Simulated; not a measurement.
System: ZrSiRu.

```cif
data_structure
_symmetry_space_group_name_H-M 'P 1'
_symmetry_Int_Tables_number 1
_cell_length_a 6.7340
_cell_length_b 6.7340
_cell_length_c 3.6993
_cell_angle_alpha 90.000
_cell_angle_beta 90.000
_cell_angle_gamma 120.000
_cell_volume 145.28
loop_
_atom_site_label
_atom_site_type_symbol
_atom_site_fract_x
_atom_site_fract_y
_atom_site_fract_z
_atom_site_occupancy
Ru1 Ru 0.00000 0.75200 0.00000 1
Ru2 Ru 0.75200 0.00000 0.00000 1
Ru3 Ru 0.24800 0.24800 0.00000 1
Zr1 Zr 0.00000 0.42000 0.50000 1
Zr2 Zr 0.42000 0.00000 0.50000 1
Zr3 Zr 0.58000 0.58000 0.50000 1
Si1 Si 0.00000 0.00000 0.50000 1
Si2 Si 0.66667 0.33333 0.00000 1
Si3 Si 0.33333 0.66667 0.00000 1
```

Space group P-62m; not relaxed (largest force 0.5 eV/Å); computed without spin polarisation.

Theory: DFT, PAW plane waves, PBE.

> What will maps of the electron localisation function show?

Si–Ru (2.49 Å): the ELF peaks at about 0.65 in the valence shell of Si, 0.9 Å from its nucleus, and is about 0.40 at the midpoint.
Zr–Ru (2.90 Å): the ELF is about 0.30 at the midpoint.

> How much charge does the calculation move between the atoms?

Electrons move from Zr towards Ru and Si. Bader charges: Ru −0.89, Zr +1.52 and Si −0.96 to +0.03 e.

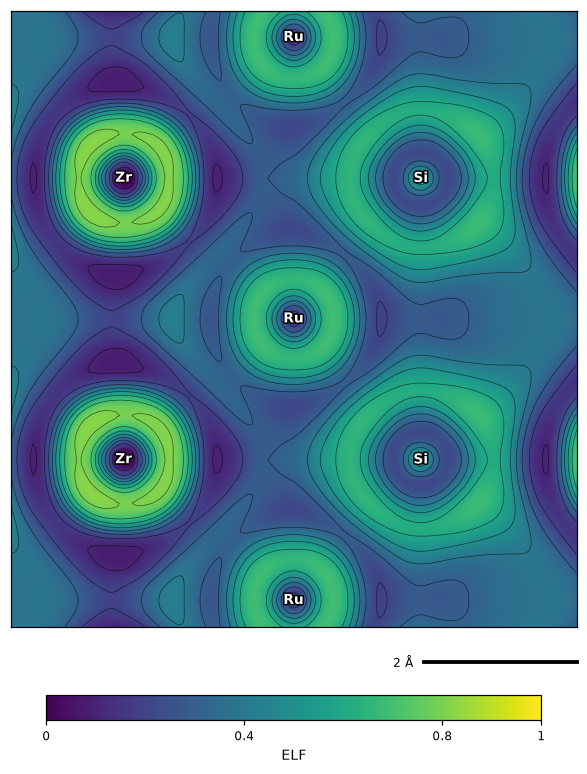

Computed electron localisation function on the (010) plane of the conventional cell. 

Time and hardware: the run behind this (9 atoms in its input) took 2.7 min on one thread (processor not recorded). The program was a development build.
